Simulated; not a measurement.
Input file:

```
crystal:
  lattice:
    - [0.0, 2.0863455124, 2.0863455124]
    - [2.0863455124, 0.0, 2.0863455124]
    - [2.0863455124, 2.0863455124, 0.0]
  atoms:
    - { symbol: Ti, position: [0.0, 0.0, 0.0] }
    - { symbol: "N", position: [0.5, 0.5, 0.5] }
basis:
  ecutwfc: 420
kpoints:
  mp_grid: { grid: [18, 18, 18] }
hamiltonian:
  xc: lda
scf:
  occupations: { method: gaussian, width: 0.1 }
output:
  forces: true
  stress: true
  eigenvalues: true
  write_density: true
  write_potential: true
  elf: true
  volumetric_format: npy
relax:
  adjacent_minimum: "off"
  f_tol: 0.005
  max_steps: 80
  cell: { stress_tol: 0.05 }
```

Command:

```sh
dft run input.yaml --threads 8 --pin off --max-ram 20480MiB --backend cpu --events-out ev --progress --plain --runs-dir out
```

Below, planes, directions and counts refer to the conventional cell (a = 4.17 Å, b = 4.17 Å, c = 4.17 Å, α = 90.00°, β = 90.00°, γ = 90.00°).

The fields are those of the relaxed geometry.

Space group Fm-3m; a cell that goes back to a database of computed crystals (as listed there, or changed since), not necessarily the ambient phase; computed without spin polarisation.

Computed with DFT LDA, scalar-relativistic, plane waves, PAW.

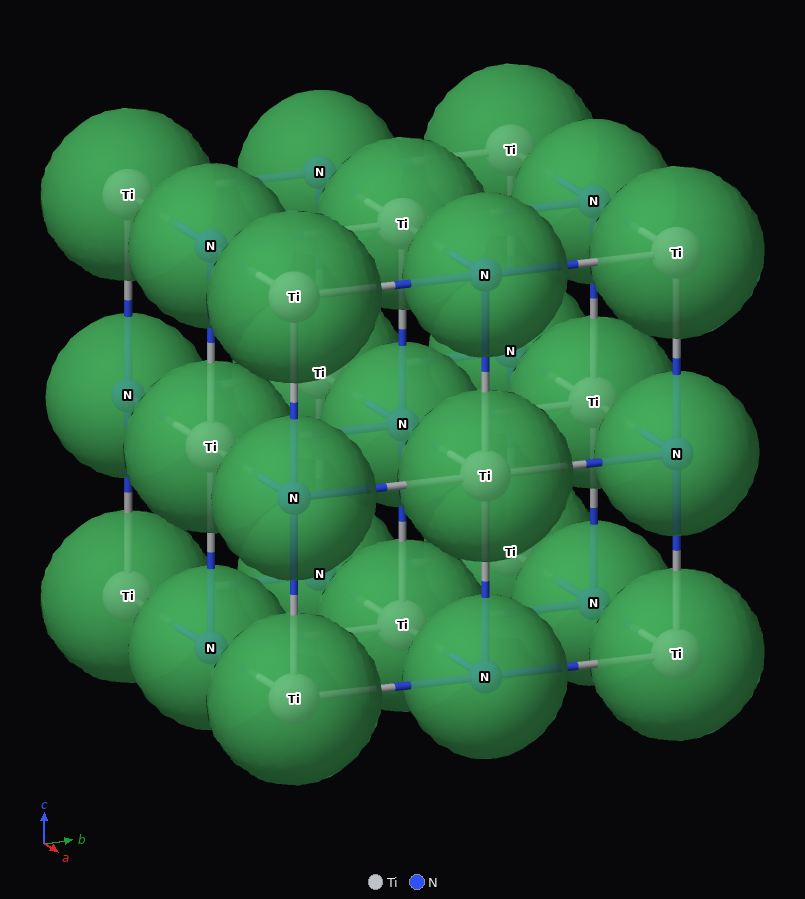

TiN. Isosurface of the valence charge density (pseudo) at 0.8 e/Å³ (green), seen slightly off an axis. Sticks mark near contacts.

In a PAW calculation such maps are meaningful between the atoms, not at the nuclei.

> What does this surface tell about the bonding?

At this value the density breaks into separate islands; it holds about 70 % of the electrons treated as valence (semicore included). It bridges none of the near contacts. It is pinched off along the shortest Ti–N (2.09 Å) contacts. On the grid the lowest density along these lines, outside the cores, is 0.55 e/Å³ (Ti–N, 2.09 Å).

> Metal or insulator at this level of theory?

It has no gap at the Fermi level in this calculation; for some compounds with open d or f shells that is a failure of the functional, or of the magnetic order tried, and not a property.

Timing: the LDA cell relaxation behind this (2 atoms in its input) took 2.4 s (wall time) on 8 threads of AMD EPYC 7R43 (Zen 3), with a peak memory of 0.42 GiB. The host was shared with other jobs. The program was a development build.
